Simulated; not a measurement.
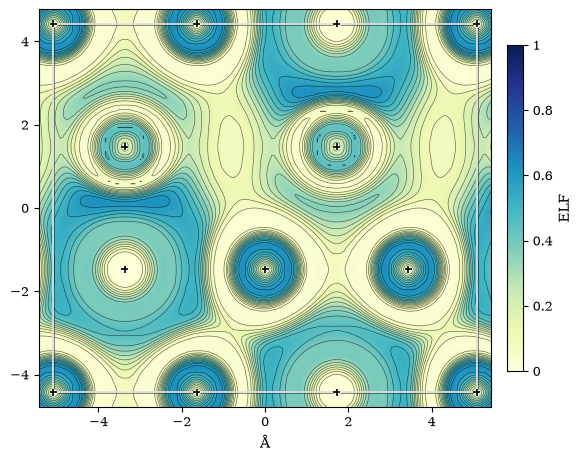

The electron localisation function on a plane through atoms (crosses mark nuclei in the plane).

The calculation used DFT PBEsol, scalar-relativistic, plane waves, PAW.

Candidates:
A. Na$_{2}$MgPb, a = 5.11 Å, b = 5.11 Å, c = 10.17 Å, α = 90.00°, β = 90.00°, γ = 120.00°. Space group P6₃/mmc.
B. SiC, a = 4.36 Å, b = 4.36 Å, c = 4.36 Å, α = 90.00°, β = 90.00°, γ = 90.00°. Space group F-43m.

Question: Which system is this?

Answer: Candidate A: Na$_{2}$MgPb on the (110) plane of the conventional cell, which holds Na, Mg and Pb. Mg–Pb (2.95 Å): the ELF reaches about 0.60 near the midpoint. Na–Pb (3.36 Å): the ELF reaches about 0.50 near the midpoint.

Timing: of two timed runs behind this (inputs of 2 to 8 atoms), the shorter took 2.2 s of wall time and the longer 45 s, on one thread of Arm Neoverse V2. The hosts were shared, so the times are rough. The program was a development build.
